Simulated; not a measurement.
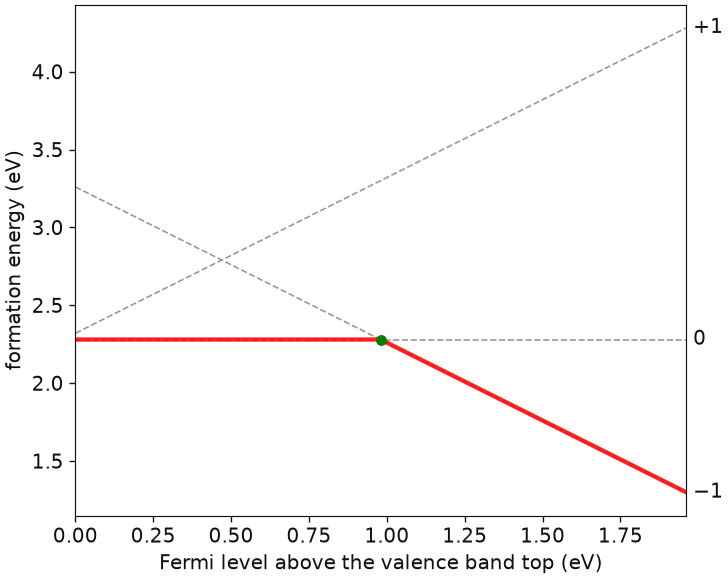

How it was computed, with an electronic-structure code: charge states of a point defect in a periodic supercell, each relaxed, energies over the elements' standard states with the Fermi level at the host's valence band top, point-charge and potential alignment terms added, no band filling term, levels over that top; plane waves with PAW datasets; energies extrapolated to zero smearing. Level: PBE, allowed.

host atoms in supercell 48; wave cutoff 420 eV; k mesh 2×2×2; occupations Gaussian; smearing width 0.01 eV; k shift (0.5, 0.5, 0.5) (mesh steps); start displacement 0 Å; defect kind substitution; removed element Al; added element Fe; defect place (0.3333, 0.6667, 0) (fraction of the host cell vector); host gap 1.962 eV; static dielectric xx yy zz (10.22, 10.22, 10.99).

Cell as given: a = 3.888 Å, b = 3.888 Å, c = 6.381 Å, α = 90.00°, β = 90.00°, γ = 120.00°; 4 atoms.

Formation energy of each charge state against the Fermi level for substitution (removed Al, added Fe) in AlP. The thick line follows the lowest charge state; the axis spans the host's computed gap.

The stable charge changes at 0.98 eV (0/−1) above the valence band top. Of the charges run, the lowest is 0 at the valence band top, −1 at mid-gap and −1 at the conduction band bottom, 1.96 eV higher. With the Fermi level at mid-gap the formation energy is 2.3 eV against the elements' standard states.

Keep in mind: a crossing between the sampled k points may be missed; charged cell in a neutralising background; coarse k mesh; narrow smearing for a metal; small supercell; symmetry that the supercell leaves at the site kept.

Wall time of the runs with 48 atoms in the input: PBE single point, 26 s; PBE relaxation (3 runs), 4.3 to 4.9 min each. They ran on 4 threads of Arm Neoverse N1. Launch command: `dft run input.yaml --threads 4 --pin off --max-ram 8192MiB --backend cpu --events-out ev --progress --plain --runs-dir out`. This isn't a like-for-like benchmark. The machines were shared, and the program was a development build.
